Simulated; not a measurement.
# AlGaP₂: a line through an energy map

How does the energy of AlGaP2 (P-4m2, No. 115; 4 atoms in the cell) vary with volume per atom at fixed shape, at shift of P3 along [0 0 1] = −0.05 Å?

Program: an electronic-structure code. Level of theory: DFT LDA, scalar-relativistic, plane waves, PAW. These are calculated values, not measurements.

16 further runs of the same task are left out: 16 set aside as unsound or not needed.

## Step 1: The structure to begin with

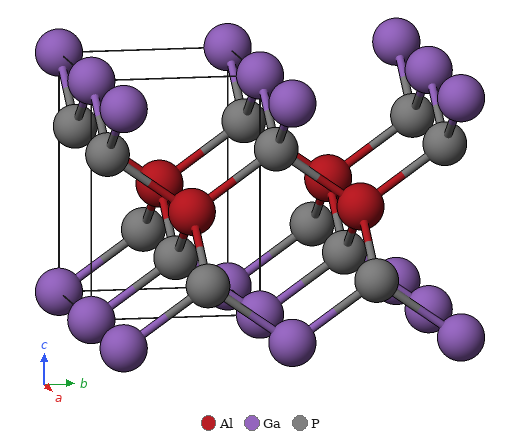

The starting structure, seen slightly off an axis (aluminium red, gallium purple, phosphorus grey). 2×2×1 cells are drawn. Atoms on the faces are drawn again on the opposite ones.

Coordinates:

```
Al Ga P
1.0
     3.82904    0.00000    0.00000
     0.00000    3.82904    0.00000
     0.00000    0.00000    5.41043
Al Ga P
1 1 2
Direct
  0.50000 0.50000 0.50000
  0.00000 0.00000 0.00000
  0.00000 0.50000 0.24923
  0.50000 0.00000 0.75077
```

It goes back to an entry of the Materials Project, which need not be the stable form.

It is the result of an earlier relaxation at this level (volume 19.83 Å³/atom; gap on the mesh: 1.42 eV).

## Step 2: What is varied

Atoms count from 1 in the order of the input.

The energy is mapped over a free internal coordinate and the cell.

- shift of P3 along [0 0 1], its symmetry partners moved as symmetry demands (measured in the relaxed cell): 7 values from −0.15 to 0.15 Å
- volume per atom at fixed shape: 7 values from 18.25 to 21.42 Å³

Nothing else is relaxed (all other coordinates fixed). Energies count from the relaxed crystal. Points are written as (first, second).

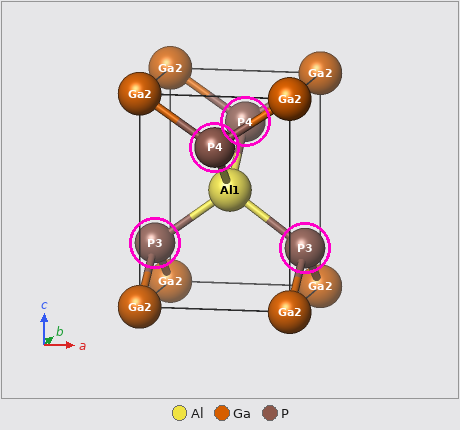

The geometry at (−0.05 Å, 18.77 Å³). Rings mark the moved atoms.

## Step 3: The run at (−0.05 Å, 18.77 Å³)

File input.yaml:

```yaml
crystal:
  lattice:
    - [3.7597441125, 0.0, 0.0]
    - [0.0, 3.7597441125, 0.0]
    - [0.0, 0.0, 5.3125157301]
  atoms:
    - { symbol: Al, position: [0.5, 0.5, 0.5] }
    - { symbol: Ga, position: [0.0, 0.0, 0.0] }
    - { symbol: P, position: [0.0, 0.5, 0.2399844382] }
    - { symbol: P, position: [0.5, 0.0, 0.7600155618] }
basis:
  ecutwfc: 420
kpoints:
  mp_grid: { grid: [8, 8, 6] }
hamiltonian:
  xc: lda
  pseudopotentials: { kind: paw, paw: { folder: soft_1 } }
scf:
  occupations: { method: gaussian, width: 0.05 }
output:
  forces: true
  stress: true
  eigenvalues: true
```

On the command line:

```console
> dft run input.yaml --threads 1 --pin off --max-ram 2048MiB --backend cpu --events-out ev --progress --plain --runs-dir out
```

Output, cut to the lines that bear on the results:

```text
Warning: <dir> the record states the generating functional pbe (its physics header spells it `PBE`), which answers neither for hamiltonian.xc's functional nor for the lda family's — results may be inconsistent (PPs are generated against a specific XC)
[...]
Warning: RAYON_NUM_THREADS=1 ignored (pool sized by the plan → 1); use --threads N
[...]
Pseudopotentials: kind: paw
Pseudopotential: Al, paw, valence charge 3, recommended cutoff 420 eV (normal), <dir>
Pseudopotential: Ga, paw, valence charge 13, recommended cutoff 420 eV (normal), <dir>
Pseudopotential: P, paw, valence charge 5, recommended cutoff 420 eV (normal), <dir>
Functional definition: SPW92
[...]
Crystal: 4 atoms, lattice volume = 75.096 Å³
Basis set: ecut = 420 eV, 1465 PW (Γ)
Bands: 17, of which v1, the nominal top of the filled ones, is band 13 counted from 1 (12 counted from 0)
Symmetry: 8 space group operations
Space group: P-4m2 (ITA 115), of the structure as read, at distance tolerance 4.2e-5 Å
k-points: 60 of 384 (time reversal used)
[...]
SCF iter   1: F=—  HF=-5674.324146 eV  |F-HF|=—  |Δ(HF+E_count)|=         —  Δρ=4.90e-2  dr2=1.83e0  ethr=3.10e-3  ⟨swp⟩=7.2  Hψ=6581  notcnv=0
[...]
SCF iter   8: F=-5673.685320 eV  HF=-5673.685320 eV  |F-HF|=3.58e-8  |Δ(HF+E_count)|=   5.90e-7  Δρ=4.32e-6  dr2=4.17e-8  ethr=3.85e-10  ⟨swp⟩=5.2  Hψ=5987  notcnv=0
[...]
SCF converged after 8 iterations
Free energy (F): -5673.685320 eV
[...]
E sigma→0 (E₀):  -5673.685320 eV
Fermi energy:    7.408627 eV
[...]
--- Forces (eV/Å), atoms counted from 1 ---
  atom   1  Al    -0.00000000     0.00000000     0.00000000
  atom   2  Ga    -0.00000000     0.00000000     0.00000000
  atom   3  P      0.00000000     0.00000000     0.81447425
  atom   4  P      0.00000000     0.00000000    -0.81447425
[...]
--- Stress (GPa, compression-positive) ---
        5.641824       0.000000      -0.000000
        0.000000       5.641824       0.000000
       -0.000000       0.000000       5.740994
  P = ⅓ Tr σ = 5.6749 GPa (56.749 kbar)
--- Band table (eV; the first three rows and the last of 60) ---
  k-point 0: bands = ["-8.0001", "-7.8746", "-7.8746", "-7.8143", "-7.7648", "-5.8694", "-2.7705", "0.3769", "4.0790", "4.0790", "6.7650", "6.7650", "6.7717", "8.0455", "8.4905", "9.9425", "10.9044"]
[...]
```

Run time: 17 s. Hardware: 1 thread of Arm Neoverse N1, shared host; peak memory 0.36 GiB.

On the map this point reads 27 meV/atom.

## Step 4: Grid point (−0.05 Å, 19.30 Å³)

input.yaml: that of step 3 with these lines changed.

```diff
@@ -2,5 +2,5 @@
   lattice:
-    - [3.7597441125, 0.0, 0.0]
-    - [0.0, 3.7597441125, 0.0]
-    - [0.0, 0.0, 5.3125157301]
+    - [3.794665107, 0.0, 0.0]
+    - [0.0, 3.794665107, 0.0]
+    - [0.0, 0.0, 5.3618590702]
   atoms:
```

On the command line:

```console
> dft run input.yaml --threads 1 --pin off --max-ram 2048MiB --backend cpu --events-out ev --progress --plain --runs-dir out
```

Output, cut to the lines that bear on the results:

```text
[...]
SCF converged after 8 iterations
Free energy (F): -5673.740015 eV
[...]
E sigma→0 (E₀):  -5673.740015 eV
Fermi energy:    7.109308 eV
[...]
--- Forces (eV/Å), atoms counted from 1 ---
  atom   1  Al    -0.00000000     0.00000000     0.00000000
  atom   2  Ga     0.00000000    -0.00000000    -0.00000000
  atom   3  P      0.00000000    -0.00000000     0.77699004
  atom   4  P      0.00000000    -0.00000000    -0.77699004
[...]
--- Stress (GPa, compression-positive) ---
        2.662536       0.000000       0.000000
        0.000000       2.662536      -0.000000
        0.000000      -0.000000       2.755706
  P = ⅓ Tr σ = 2.6936 GPa (26.936 kbar)
--- Band table (eV; the first three rows and the last of 60) ---
  k-point 0: bands = ["-8.2649", "-8.1506", "-8.1506", "-8.0940", "-8.0482", "-5.9981", "-3.0225", "0.1645", "3.8338", "3.8338", "6.4360", "6.4360", "6.4443", "7.7743", "8.1606", "9.4054", "10.5643"]
[...]
```

It took 16 s on 1 thread of Arm Neoverse N1, shared host; peak memory 0.36 GiB.

On the map this point reads 14 meV/atom.

## Step 5: The run at (−0.05 Å, 19.83 Å³)

input.yaml: that of step 4 with these lines changed.

```diff
@@ -2,5 +2,5 @@
   lattice:
-    - [3.794665107, 0.0, 0.0]
-    - [0.0, 3.794665107, 0.0]
-    - [0.0, 0.0, 5.3618590702]
+    - [3.8290364329, 0.0, 0.0]
+    - [0.0, 3.8290364329, 0.0]
+    - [0.0, 0.0, 5.410425729]
   atoms:
```

On the command line:

```console
> dft run input.yaml --threads 1 --pin off --max-ram 2048MiB --backend cpu --events-out ev --progress --plain --runs-dir out
```

Output, cut to the lines that bear on the results:

```text
[...]
SCF converged after 8 iterations
Free energy (F): -5673.758042 eV
[...]
E sigma→0 (E₀):  -5673.758042 eV
Fermi energy:    6.824890 eV
[...]
--- Forces (eV/Å), atoms counted from 1 ---
  atom   1  Al    -0.00000000     0.00000000     0.00000000
  atom   2  Ga    -0.00000000     0.00000000     0.00000000
  atom   3  P      0.00000000     0.00000000     0.74313402
  atom   4  P      0.00000000     0.00000000    -0.74313402
[...]
--- Stress (GPa, compression-positive) ---
        0.068199       0.000000      -0.000000
        0.000000       0.068199       0.000000
       -0.000000       0.000000       0.154624
  P = ⅓ Tr σ = 0.0970 GPa (0.970 kbar)
--- Band table (eV; the first three rows and the last of 60) ---
  k-point 0: bands = ["-8.5209", "-8.4168", "-8.4168", "-8.3638", "-8.3212", "-6.1207", "-3.2624", "-0.0374", "3.6012", "3.6012", "6.1239", "6.1239", "6.1331", "7.5167", "7.8324", "8.9041", "10.2397"]
[...]
```

It took 18 s on 1 thread of Arm Neoverse N1, shared host; peak memory 0.36 GiB.

That is 9 meV/atom from the zero.

## Step 6: Point (−0.05 Å, 20.36 Å³)

input.yaml: that of step 5 with these lines changed.

```diff
@@ -2,5 +2,5 @@
   lattice:
-    - [3.8290364329, 0.0, 0.0]
-    - [0.0, 3.8290364329, 0.0]
-    - [0.0, 0.0, 5.410425729]
+    - [3.862767849, 0.0, 0.0]
+    - [0.0, 3.862767849, 0.0]
+    - [0.0, 0.0, 5.4580881957]
   atoms:
```

On the command line:

```console
> dft run input.yaml --threads 1 --pin off --max-ram 2048MiB --backend cpu --events-out ev --progress --plain --runs-dir out
```

Output, cut to the lines that bear on the results:

```text
[...]
SCF converged after 8 iterations
Free energy (F): -5673.744104 eV
[...]
E sigma→0 (E₀):  -5673.744104 eV
Fermi energy:    6.555128 eV
[...]
--- Forces (eV/Å), atoms counted from 1 ---
  atom   1  Al    -0.00000000     0.00000000     0.00000000
  atom   2  Ga     0.00000000    -0.00000000    -0.00000000
  atom   3  P      0.00000000    -0.00000000     0.71239620
  atom   4  P      0.00000000    -0.00000000    -0.71239620
[...]
--- Stress (GPa, compression-positive) ---
       -2.181465       0.000000       0.000000
        0.000000      -2.181465      -0.000000
        0.000000      -0.000000      -2.102171
  P = ⅓ Tr σ = -2.1550 GPa (-21.550 kbar)
--- Band table (eV; the first three rows and the last of 60) ---
  k-point 0: bands = ["-8.7677", "-8.6730", "-8.6730", "-8.6234", "-8.5836", "-6.2372", "-3.4903", "-0.2290", "3.3811", "3.3811", "5.8285", "5.8285", "5.8381", "7.2722", "7.5015", "8.4431", "9.9305"]
[...]
```

It took 17 s on 1 thread of Arm Neoverse N1, shared host; peak memory 0.37 GiB.

On the map this point reads 13 meV/atom.

## Step 7: The run at (−0.05 Å, 20.89 Å³)

input.yaml: that of step 6 with these lines changed.

```diff
@@ -2,5 +2,5 @@
   lattice:
-    - [3.862767849, 0.0, 0.0]
-    - [0.0, 3.862767849, 0.0]
-    - [0.0, 0.0, 5.4580881957]
+    - [3.8959367725, 0.0, 0.0]
+    - [0.0, 3.8959367725, 0.0]
+    - [0.0, 0.0, 5.5049558608]
   atoms:
@@ -23 +23,5 @@
   eigenvalues: true
+  write_density: true
+  write_potential: true
+  elf: true
+  volumetric_format: npy
```

On the command line:

```console
> dft run input.yaml --threads 1 --pin off --max-ram 2048MiB --backend cpu --events-out ev --progress --plain --runs-dir out
```

Output, cut to the lines that bear on the results:

```text
Warning: <dir> the record states the generating functional pbe (its physics header spells it `PBE`), which answers neither for hamiltonian.xc's functional nor for the lda family's — results may be inconsistent (PPs are generated against a specific XC)
[...]
Warning: RAYON_NUM_THREADS=1 ignored (pool sized by the plan → 1); use --threads N
[...]
[... 5 set-up lines as earlier in the session ...]
[...]
Crystal: 4 atoms, lattice volume = 83.556 Å³
Basis set: ecut = 420 eV, 1659 PW (Γ)
Bands: 17, of which v1, the nominal top of the filled ones, is band 13 counted from 1 (12 counted from 0)
[... 1 set-up line as earlier in the session ...]
Space group: P-4m2 (ITA 115), of the structure as read, at distance tolerance 4.4e-5 Å
k-points: 60 of 384 (time reversal used)
[...]
SCF iter   1: F=—  HF=-5674.230875 eV  |F-HF|=—  |Δ(HF+E_count)|=         —  Δρ=4.40e-2  dr2=1.63e0  ethr=3.10e-3  ⟨swp⟩=7.0  Hψ=6477  notcnv=0
[...]
SCF iter   8: F=-5673.702422 eV  HF=-5673.702422 eV  |F-HF|=2.44e-8  |Δ(HF+E_count)|=   1.29e-7  Δρ=8.81e-6  dr2=3.24e-8  ethr=3.85e-10  ⟨swp⟩=12.4  Hψ=8703  notcnv=0
[...]
SCF converged after 8 iterations
Free energy (F): -5673.702422 eV
[...]
E sigma→0 (E₀):  -5673.702422 eV
Fermi energy:    6.298496 eV
[...]
--- Forces (eV/Å), atoms counted from 1 ---
  atom   1  Al    -0.00000000     0.00000000     0.00000000
  atom   2  Ga    -0.00000000     0.00000000     0.00000000
  atom   3  P      0.00000000     0.00000000     0.68445616
  atom   4  P      0.00000000     0.00000000    -0.68445616
[...]
--- Stress (GPa, compression-positive) ---
       -4.134075       0.000000      -0.000000
        0.000000      -4.134075       0.000000
       -0.000000       0.000000      -4.062214
  P = ⅓ Tr σ = -4.1101 GPa (-41.101 kbar)
--- Band table (eV; the first three rows and the last of 60) ---
  k-point 0: bands = ["-9.0060", "-8.9197", "-8.9197", "-8.8733", "-8.8361", "-6.3485", "-3.7074", "-0.4112", "3.1721", "3.1721", "5.5480", "5.5480", "5.5576", "7.0394", "7.1622", "8.0249", "9.6351"]
[...]
```

Wall time 25 s (1 thread of Arm Neoverse N1, shared host); peak memory 0.38 GiB.

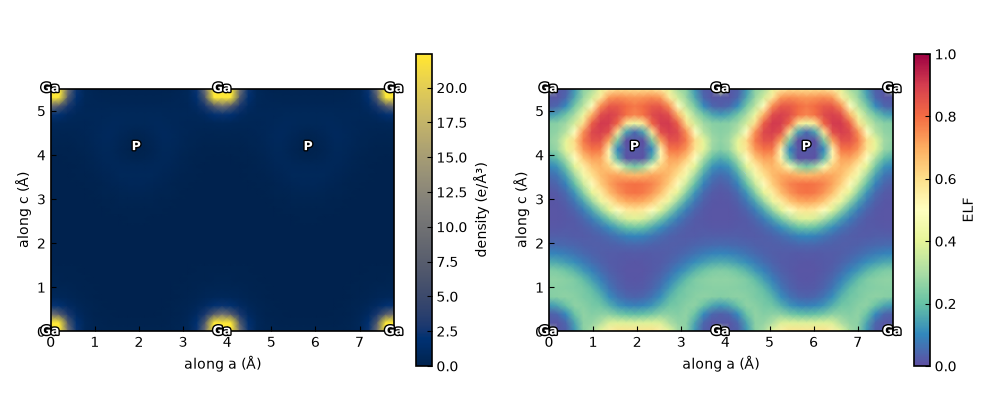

Density (left) and ELF (right) in a lattice plane of the grid's cell (edges 3.90 and 5.50 Å, at 0.000 of the third edge), which holds Ga and P. Only atoms in the plane are labelled; the density scale stops at 22.42 e/Å³. Both are smooth fields of the valence electrons: close to the nuclei they are not physical.

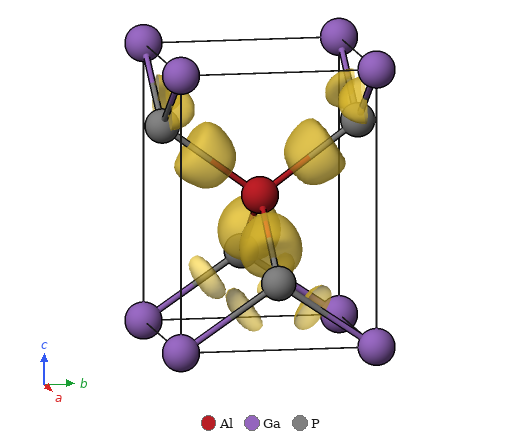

Surface of ELF = 0.84, drawn in one cell.

Maxima of ELF outside the ion cores: 0.94 on the Al–P line, 1.1 Å from Al; 0.90 on the P–Ga line, 0.9 Å from P.

Energy on the map's scale: 23 meV/atom.

[end of part 1 of 2]
